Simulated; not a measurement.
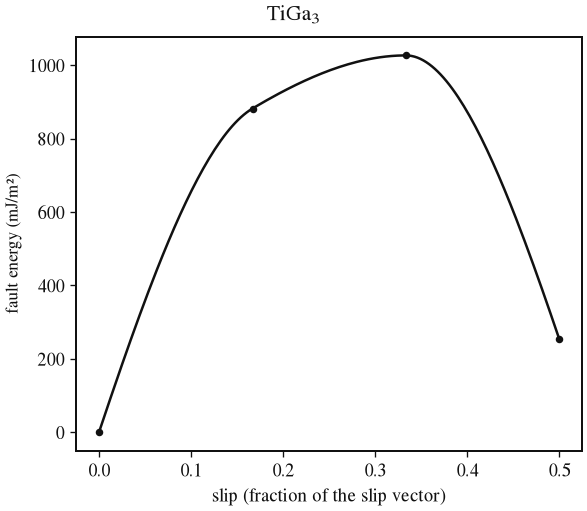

The plot gives the computed fault energy against slip for TiGa₃, space group I4/mmm (No. 139).

The given structure:
```yaml
crystal:
  lattice:
    - [-3.74556, 0.00000, 0.00000]
    - [0.00000, -3.74556, 0.00000]
    - [0.00000, 0.00000, 17.35282]
  atoms:
    - { symbol: Ti, position: [0.50000, 0.50000, 0.18750] }
    - { symbol: Ti, position: [0.00000, 0.00000, 0.93750] }
    - { symbol: Ti, position: [0.50000, 0.50000, 0.68750] }
    - { symbol: Ti, position: [0.00000, 0.00000, 0.43750] }
    - { symbol: Ga, position: [0.00000, 0.00000, 0.18750] }
    - { symbol: Ga, position: [0.50000, 0.50000, 0.93750] }
    - { symbol: Ga, position: [0.00000, 0.00000, 0.68750] }
    - { symbol: Ga, position: [0.50000, 0.50000, 0.43750] }
    - { symbol: Ga, position: [0.50000, 0.00000, 0.31250] }
    - { symbol: Ga, position: [0.00000, 0.50000, 0.06250] }
    - { symbol: Ga, position: [0.50000, 0.00000, 0.81250] }
    - { symbol: Ga, position: [0.00000, 0.50000, 0.56250] }
    - { symbol: Ga, position: [0.00000, 0.50000, 0.31250] }
    - { symbol: Ga, position: [0.50000, 0.00000, 0.06250] }
    - { symbol: Ga, position: [0.00000, 0.50000, 0.81250] }
    - { symbol: Ga, position: [0.50000, 0.00000, 0.56250] }
```

Method: rigid slide of a crystal across a plane by tilting cell vector c, one fault a cell, unrelaxed, by plane-wave density functional theory with PAW datasets, free energies less that of the undisturbed cell; scalar-relativistic. Level: PBEsol, no spin polarisation.

- wave cutoff: 420 eV
- k mesh: 12×12×3
- occupations: Gaussian
- smearing width: 0.15 eV
- k shift: (0, 0, 0) (mesh steps)
- start: relaxed
- height of the cut: 0 (fraction of cell vector c)
- slip vector: (1, -1) (multiples of cell vectors a and b)

From this curve and the settings, what does the calculation give for the shear traction at the same points?

The shear traction goes from 0.00 GPa at slip 0.0000 to 0.00 GPa at 0.5000, not monotonically, with a high of 14.40 GPa at 0.1667 and a low of −11.52 GPa at 0.3333.

```tsv
slip (fraction of the slip vector)	shear traction (GPa)
0.0000	0.00
0.1667	14.40
0.3333	-11.52
0.5000	0.00
```

Time and hardware: 4 of the runs behind this (PBEsol single point; inputs of 16 atoms) needed 35 s to 2.6 min of wall time each, on 2 threads of AMD EPYC 7B13 (Zen 3). Launch command: `dft run input.yaml --threads 2 --pin off --max-ram 5120MiB --backend cpu --events-out ev --progress --plain --runs-dir out`. The hosts were shared, and the program was a development build.
